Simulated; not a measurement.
TiN

Input

```
crystal:
  lattice:
    - [0.0, 2.119, 2.119]
    - [2.119, 0.0, 2.119]
    - [2.119, 2.119, 0.0]
  atoms:
    - { symbol: Ti, position: [0.0, 0.0, 0.0] }
    - { symbol: "N", position: [0.5, 0.5, 0.5] }
basis:
  ecutwfc: 500
kpoints:
  mp_grid: { grid: [18, 18, 18] }
hamiltonian:
  xc: r2scan
scf:
  occupations: { method: gaussian, width: 0.1 }
output:
  forces: true
  stress: true
  eigenvalues: true
  write_density: true
  write_potential: true
  elf: true
  volumetric_format: npy
relax:
  adjacent_minimum: "off"
  f_tol: 0.005
  max_steps: 80
  cell: { stress_tol: 0.05 }
```

Run with:

```sh
dft run input.yaml --threads 2 --pin off --max-ram 5120MiB --backend cpu --events-out ev --progress --plain --runs-dir out
```

Below, planes, directions and counts refer to the conventional cell (a = 4.23 Å, b = 4.23 Å, c = 4.23 Å, α = 90.00°, β = 90.00°, γ = 90.00°).

The fields are those of the relaxed geometry.

Space group Fm-3m; computed without spin polarisation.

Theory: DFT r2SCAN, scalar-relativistic, plane waves, PAW.

The density is the valence pseudo-density of a PAW calculation; it isn't the true density close to the nuclei.

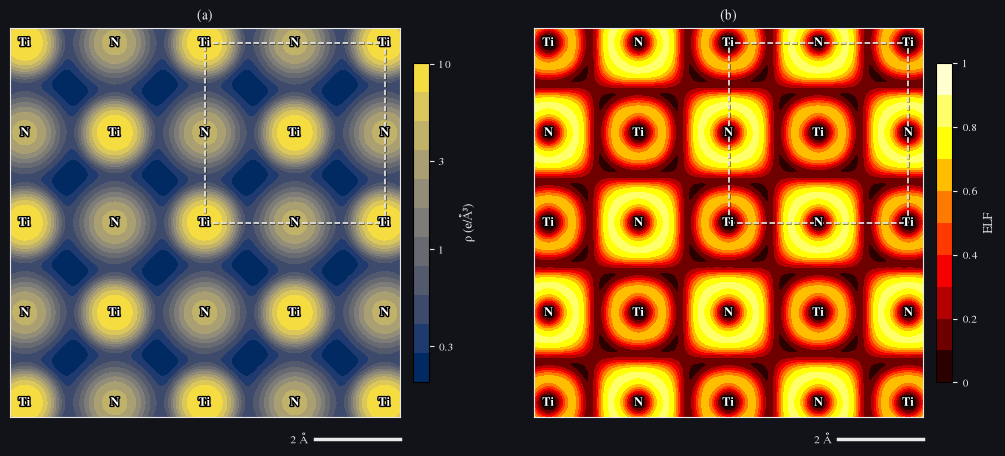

Figure 1. (a) valence charge density (pseudo); (b) electron localisation function on the (100) plane of the conventional cell.

### Describe what can be read from this map.

- The plane passes through Ti and N nuclei.
- Ti–N (2.12 Å): the density is about 0.51 e/Å³ at the midpoint; the ELF peaks at about 0.80 in the valence shell of N, 0.7 Å from its nucleus, and is about 0.20 at the midpoint (no shared electron pair shows on this line).
- Between the atoms the lowest density in this plane is 0.19 e/Å³.
- The features right at Ti lie inside the PAW spheres, where the map follows smoothed inner orbitals and isn't to be read closely.

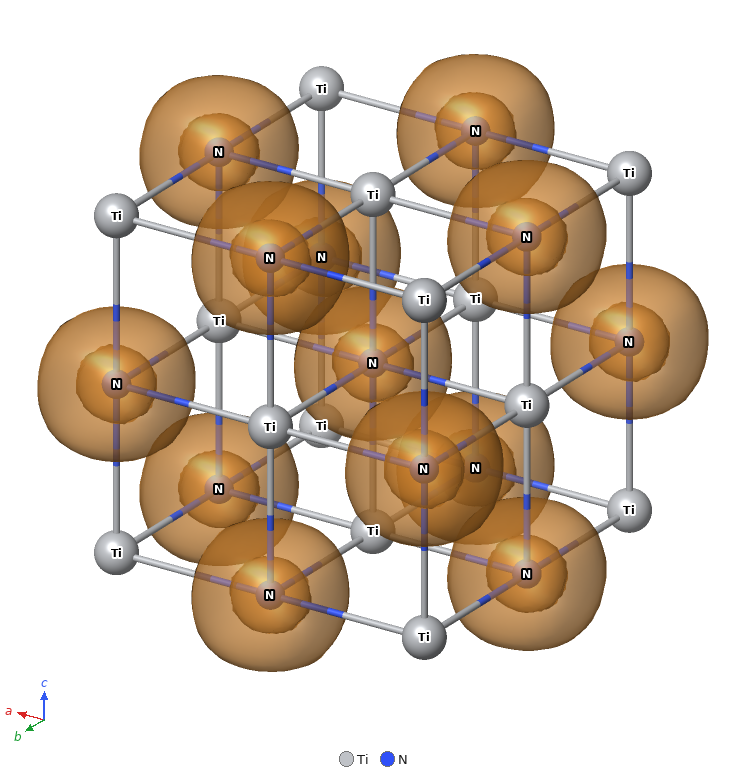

Figure 2. Isosurface of the electron localisation function at 0.7 (orange), seen at an oblique angle. Core shells and regions of very low density are left out. Sticks mark near contacts.

### Where are the electrons localised?

At this value the surface marks out four regions wrapped around N (the valence shell of each), counted in one cell of 8 atoms. Regions shared between cells count once.

### Does the calculation make it a metal, or give it a gap?

It has no gap at the Fermi level in this calculation; for some compounds with open d or f shells that is a failure of the functional, or of the magnetic order tried, and not a property.
